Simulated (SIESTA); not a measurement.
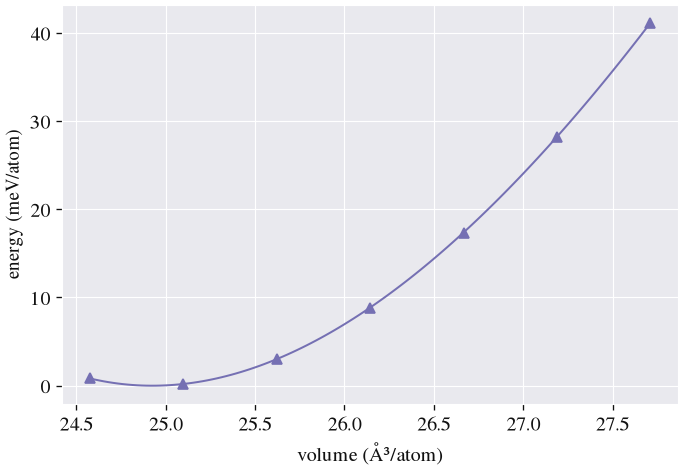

The figure shows the energy against volume for In, space group I4/mmm (No. 139).

The given structure:
```
CELL_PARAMETERS angstrom
-1.62547 1.62547 2.47370
1.62547 -1.62547 2.47370
1.62547 1.62547 -2.47370
ATOMIC_POSITIONS crystal
In 0.00000 0.00000 0.00000
```

Method: DFT in numerical atomic orbitals with pseudopotentials, no spin polarisation; energies at scaled volumes of the given cell, shape and fractions fixed, counted from the fit's minimum, third-order Birch-Murnaghan fit (SIESTA 5.4.2). Level: LDA.

```csv
setting,value
k mesh,11×11×11
occupations,Fermi–Dirac
smearing width,0.05 eV
potentials,"PseudoDojo 0.4 standard, converted to PSML, two zetas on semicore shells"
program settings,"basis DZP, mesh cutoff 500 Ry"
```

From this curve and the settings, what does the calculation give for the pressure at the same points?

The pressure falls from 0.77 GPa at volume 24.57 Å³/atom to −4.23 GPa at 27.71 Å³/atom, and changes sign near 24.93 Å³/atom.

```json
{"volume (Å³/atom)": "24.57", "pressure (GPa)": "0.77"}
{"volume (Å³/atom)": "25.10", "pressure (GPa)": "-0.35"}
{"volume (Å³/atom)": "25.62", "pressure (GPa)": "-1.33"}
{"volume (Å³/atom)": "26.14", "pressure (GPa)": "-2.22"}
{"volume (Å³/atom)": "26.67", "pressure (GPa)": "-2.97"}
{"volume (Å³/atom)": "27.19", "pressure (GPa)": "-3.65"}
{"volume (Å³/atom)": "27.71", "pressure (GPa)": "-4.23"}
```

Limits of the calculation: mulliken charges mean little with such far-reaching orbitals; the atomic fractions, and in a volume scan the shape, are frozen while scaling, which makes layered, chain and framework solids too stiff.

A run of the LDA equation of state behind this took 8.8 min of wall time on one thread of Intel Xeon Platinum 8259CL (Skylake/Cascade Lake). The host was shared with other jobs.
